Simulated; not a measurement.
A series of calculations on SiO$_{2}$

Part 1: Relaxation

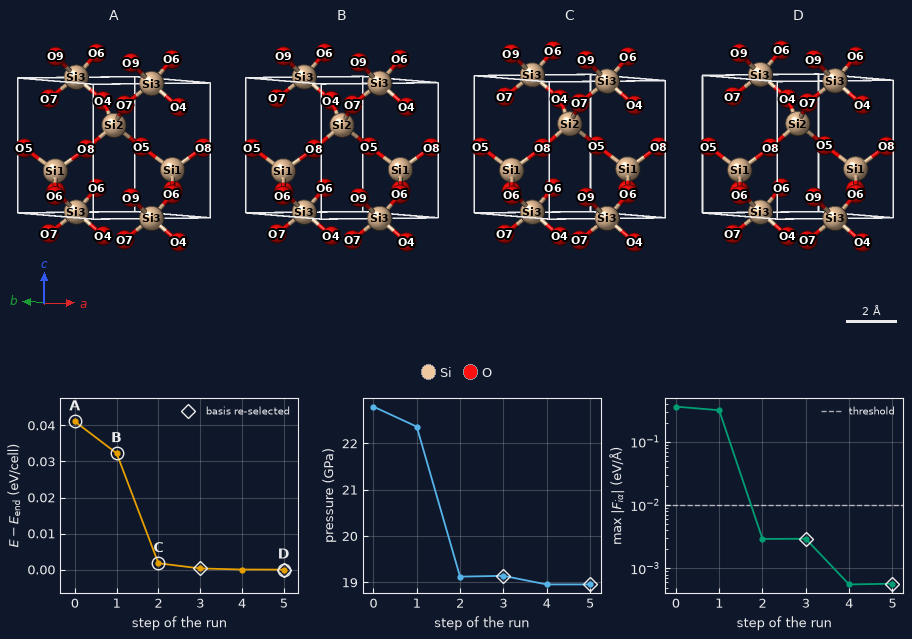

Frames of a relaxation of solid SiO₂ (set up in P6_422), marked on the history of the run. A ball-and-stick model of the cell of the calculation, seen from a free direction.

Case: volume × 0.88, shape and atoms relaxed.

Theory: DFT LDA, scalar-relativistic, plane waves, PAW.

The input:
```yaml
crystal:
  lattice:
    - [4.7681834098, 0.0, 0.0]
    - [-2.3840917049, 4.1293679628, 0.0]
    - [0.0, 0.0, 5.42918171]
  atoms:
    - { symbol: Si, position: [0.0, 0.5, 0.3333333333] }
    - { symbol: Si, position: [0.5, 0.5, 0.6666666667] }
    - { symbol: Si, position: [0.5, 0.0, 0.0] }
    - { symbol: O, position: [0.6035997692, 0.8017998846, 0.8333333333] }
    - { symbol: O, position: [0.8017998846, 0.6035997692, 0.5] }
    - { symbol: O, position: [0.8017998846, 0.1982001154, 0.1666666667] }
    - { symbol: O, position: [0.3964002308, 0.1982001154, 0.8333333333] }
    - { symbol: O, position: [0.1982001154, 0.3964002308, 0.5] }
    - { symbol: O, position: [0.1982001154, 0.8017998846, 0.1666666667] }
basis:
  ecutwfc: 420
kpoints:
  mp_grid: { grid: [6, 6, 4] }
hamiltonian:
  xc: lda
scf:
  occupations: { method: gaussian, width: 0.02 }
output:
  forces: true
  stress: true
  eigenvalues: true
relax:
  adjacent_minimum: "off"
  f_tol: 0.01
  max_steps: 30
  cell: { stress_tol: 0.1, fix: [volume] }
```

Run as
```bash
dft run input.yaml --threads 2 --pin off --max-ram 5120MiB --backend cpu --events-out ev --progress --plain --runs-dir out
```

Describe the path.

The largest moves relative to the cell, 0.035 Å, are those of O4, O5, O6, O7, O8 and O9. O9 goes along [−1 1 0]. Si stays in place. The drawn cell changes at constant volume: a = b 4.768 → 4.720 Å (−1.0 %), c 5.429 → 5.539 Å (+2.0 %). Among the contacts that change: Si1–O5 1.557 → 1.567 Å. Among the angles between lasting bonds that change: O4–Si3–O9 116.6° → 119.2°, Si1–O9–Si3 148.1° → 146.0°. The space group stays P6_422 (No. 181). Over 3 accepted moves (5 points after the start) the energy falls by 41.1 meV per cell of the calculation. The largest force component goes from 0.36 to 0.00057 eV/Å. The pressure goes from 22.79 to 18.96 GPa. The SCF was repeated twice at an unchanged geometry on a basis and grid sized afresh for the cell, which shifted the energy by 1.4 meV per cell of the calculation at most. Energy changes below include the shifts from bases selected anew. From step 0 to 1: energy −8.8 meV per cell of the calculation. From step 1 to 2: O atoms move most (0.03 Å), energy −30.5 meV per cell of the calculation. From step 2 to 5: energy −1.8 meV per cell of the calculation.

Part 2: Relaxation

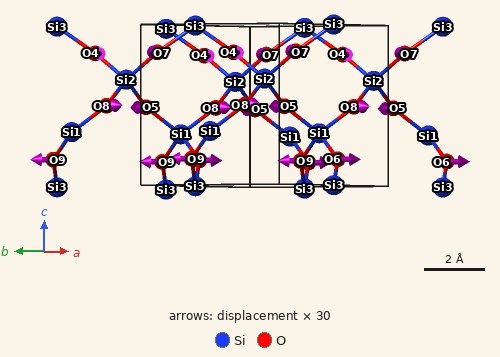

This is a relaxation of crystalline SiO$_{2}$ (set up in P6_422). The starting structure is drawn; purple arrows show the displacements (the part carried along by the change of the cell is left out), 30 times their true length.

A ball-and-stick model of the cell of the calculation, repeated 2 × 2 × 1 with one cell outlined, seen from a free direction.

Case: volume × 0.94, shape and atoms relaxed.

Method: DFT LDA, scalar-relativistic, plane waves, PAW.

Input file:
```yaml
crystal:
  lattice:
    - [4.9268493728, 0.0, 0.0]
    - [-2.4634246864, 4.2667767175, 0.0]
    - [0.0, 0.0, 5.4318390588]
  atoms:
    - { symbol: Si, position: [0.0, 0.5, 0.3333333333] }
    - { symbol: Si, position: [0.5, 0.5, 0.6666666667] }
    - { symbol: Si, position: [0.5, 0.0, 0.0] }
    - { symbol: O, position: [0.5900571399, 0.7950285699, 0.8333333333] }
    - { symbol: O, position: [0.7950285699, 0.5900571399, 0.5] }
    - { symbol: O, position: [0.7950285699, 0.2049714301, 0.1666666667] }
    - { symbol: O, position: [0.4099428601, 0.2049714301, 0.8333333333] }
    - { symbol: O, position: [0.2049714301, 0.4099428601, 0.5] }
    - { symbol: O, position: [0.2049714301, 0.7950285699, 0.1666666667] }
basis:
  ecutwfc: 420
kpoints:
  mp_grid: { grid: [6, 6, 4] }
hamiltonian:
  xc: lda
scf:
  occupations: { method: gaussian, width: 0.02 }
output:
  forces: true
  stress: true
  eigenvalues: true
relax:
  adjacent_minimum: "off"
  f_tol: 0.01
  max_steps: 30
  cell: { stress_tol: 0.1, fix: [volume] }
```

Launched with:
```bash
dft run input.yaml --threads 2 --pin off --max-ram 5120MiB --backend cpu --events-out ev --progress --plain --runs-dir out
```

Which element moves most?

Answer. Oxygen: up to 0.027 Å, against 0.000 Å for silicon.

What happened in the run?

Answer. The largest moves relative to the cell, 0.027 Å, are those of O4, O5, O6, O7, O8 and O9. O8 goes along [−1 −2 0]. Si stays in place. The drawn cell changes at constant volume: a = b 4.927 → 4.905 Å (−0.4 %), c 5.432 → 5.480 Å (+0.9 %). Some distances before and after: Si1–O5 1.576 → 1.583 Å. The space group stays P6_422 (No. 181). The energy falls by 2.6 meV per atom in 3 accepted moves (5 points after the start). The largest force component goes from 0.28 to 0.001 eV/Å. Pressure: 11.24 GPa at the start and 9.06 GPa at the end. The SCF was repeated twice at an unchanged geometry on a basis and grid sized afresh for the cell, which shifted the energy by less than 0.05 meV per atom at most. The run took 40 s on 2 threads of Intel(R) Xeon(R) Processor @ 2.50GHz (Skylake/Cascade Lake), with other jobs on the host, peak memory 0.4 GiB.

Part 3: A change

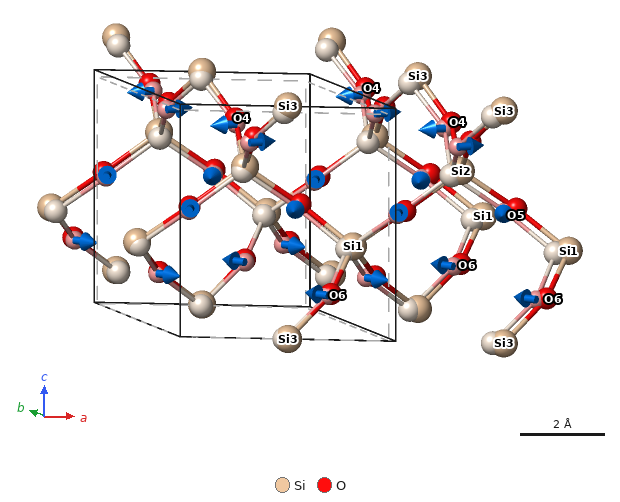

Crystalline SiO₂ (set up in P6_422), drawn pale, and a changed version of it, drawn solid. The blue arrows show how the atoms are displaced (without the part that the change of the cell carries along), magnified 10 times. Style: ball-and-stick. Shown: the cell of the calculation, repeated 2 × 2 × 1 with one cell outlined, slightly off an axis.

The calculation used an electronic-structure code, DFT LDA, scalar-relativistic, plane waves, PAW. Settings: plane-wave cutoff 420 eV; k-point mesh 6 × 6 × 4; occupations gaussian; smearing width 0.02 eV; no spin polarisation.

What was done to the structure, and with what result?

The volume is changed by +10.0 %. The cell's shape and the atoms are relaxed at that volume. It costs 52.5 meV per atom. The pressure goes from 0.0 to −11.8 GPa. The volume changes by +10.0 %, with a = b 5.039 → 5.216 Å (+3.5 %), c 5.525 → 5.672 Å (+2.7 %). The largest moves relative to the cell, 0.069 Å, are those of O atoms. Si stays in place. Among the bonded contacts that change: O–Si 1.603 → 1.640 Å. The space group stays P6_422 (No. 181).
